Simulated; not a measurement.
Geometry relaxation, with input and output: Mo$_{14}$S$_{27}$ (charge −1) (part 5 of 5)

Continued. System: Mo$_{14}$S$_{27}$ (defect cell, 41 atoms in the cell, total charge −1). Method: DFT r2SCAN, scalar-relativistic, plane waves, PAW, spin-polarised; cutoff 500 eV, 2×2×2 k-mesh, Gaussian smearing of 0.01 eV, collinear spins. The structure derives from a Materials Project entry. It belongs to a series of runs on one base structure; here: S vacancy (site f), charge -1, atoms relaxed at the host's cell.

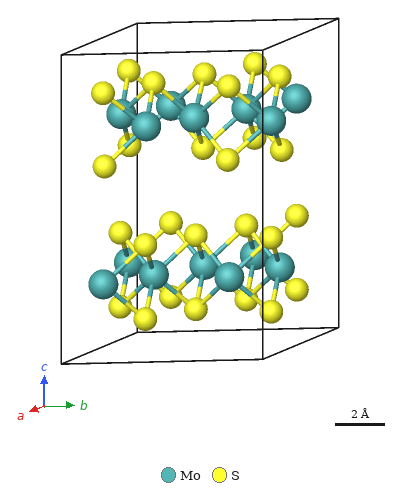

**Figure 1.** The geometry at step 5 of the log (ball-and-stick view of the cell of the calculation, seen slightly off an axis).

Trajectory as extended XYZ, continued
```
41
Lattice="-1.5921 -8.2730 0.0000 7.9607 2.7577 0.0000 0.0000 0.0000 12.9904" Properties=species:S:1:pos:R:3:forces:R:3 step=5 energy=-94031.29051
Mo    1.5957   -4.5922    3.2433   -0.0003  -0.0002  -0.0012
Mo    4.7801   -4.5926    3.2492   -0.0002   0.0000  -0.0011
Mo    3.1876   -1.8346    3.2486    0.0000  -0.0002  -0.0012
Mo    0.0040   -7.3498    3.2491    0.0001   0.0002  -0.0010
Mo    6.3726   -1.8343    3.2489    0.0005   0.0001  -0.0010
Mo    4.7801    0.9233    3.2489    0.0000   0.0000  -0.0012
Mo    0.0039   -1.8345    3.2486   -0.0001  -0.0002  -0.0013
Mo    0.0348   -3.6384    9.7831   -0.0139  -0.0127  -0.0220
Mo    3.1252   -3.7072    9.7410    0.0173  -0.0088  -0.0086
Mo    1.5969   -0.9262    9.7288    0.0030  -0.0083  -0.0020
Mo    6.3698   -3.6667    9.7116   -0.0011  -0.0010   0.0001
Mo    4.7819   -0.9245    9.7076    0.0000  -0.0040  -0.0016
Mo    1.6333   -6.4273    9.7880    0.0066   0.0120  -0.0149
Mo    6.3613    1.8411    9.7229    0.0001   0.0021   0.0037
S     4.7153   -4.6018    8.1733   -0.0002  -0.0003   0.0052
S     3.1466   -1.8936    8.1682    0.0007  -0.0020   0.0078
S     0.0470   -7.3052    8.1963   -0.0014   0.0003  -0.0021
S     6.4502   -1.8182    8.1817    0.0033  -0.0009   0.0027
S     4.7567    0.9658    8.1673   -0.0008   0.0011   0.0002
S     0.0363   -1.8598    8.1737   -0.0031  -0.0061   0.0107
S     0.0060   -3.6737    4.8016    0.0004  -0.0002  -0.0002
S     3.1856   -3.6744    4.8012   -0.0003  -0.0003  -0.0003
S     1.5959   -0.9154    4.8036    0.0000  -0.0001   0.0000
S     6.3726   -3.6728    4.8041    0.0000   0.0001  -0.0003
S     4.7801   -0.9153    4.8035   -0.0001  -0.0001   0.0000
S     1.5959   -6.4282    4.8018    0.0001   0.0006  -0.0002
S     6.3722    1.8420    4.8038    0.0000  -0.0002  -0.0006
S     1.5831   -4.6013   11.3048   -0.0012   0.0014   0.0096
S     4.7583   -4.5789   11.2660   -0.0041   0.0078   0.0004
S     3.1963   -1.8602   11.2659   -0.0058   0.0065  -0.0003
S    -0.0089   -7.3502   11.2827    0.0029   0.0013   0.0025
S     6.3656   -1.8401   11.2703   -0.0026   0.0020   0.0058
S     4.7871    0.8911   11.2895   -0.0069   0.0002   0.0025
S    -0.0058   -1.8207   11.2994    0.0073   0.0098   0.0076
S     0.0023   -3.6722    1.6919   -0.0001   0.0001   0.0003
S     3.1894   -3.6723    1.6921    0.0003   0.0001   0.0003
S     1.5960   -0.9150    1.6940   -0.0001   0.0000   0.0006
S     6.3720   -3.6731    1.6949    0.0000   0.0000   0.0003
S     4.7801   -0.9155    1.6944   -0.0001   0.0000   0.0006
S     1.5960   -6.4323    1.6918    0.0000   0.0000   0.0004
S     6.3723    1.8425    1.6944   -0.0001  -0.0001   0.0002
```

Results in brief

```csv
quantity,value
outcome,converged
electrons treated,359
free energy,−94031.2905 eV
Fermi energy,10.371 eV
gap on the k-point mesh,0.31 eV
net moment of the cell,1.00 μB
integrated absolute moment,1.92 μB
final volume,798.49 Å³
largest force (length of the vector) at the end,0.029 eV/Å
hardware,"8 threads of AMD EPYC (Zen 3), 189 GiB of memory available, shared host"
wall time,10 min (CPU time 75 min)
peak memory,10 GiB
```

The electronic state found may not be the lowest one. The program warns: starting moments were lost or changed.
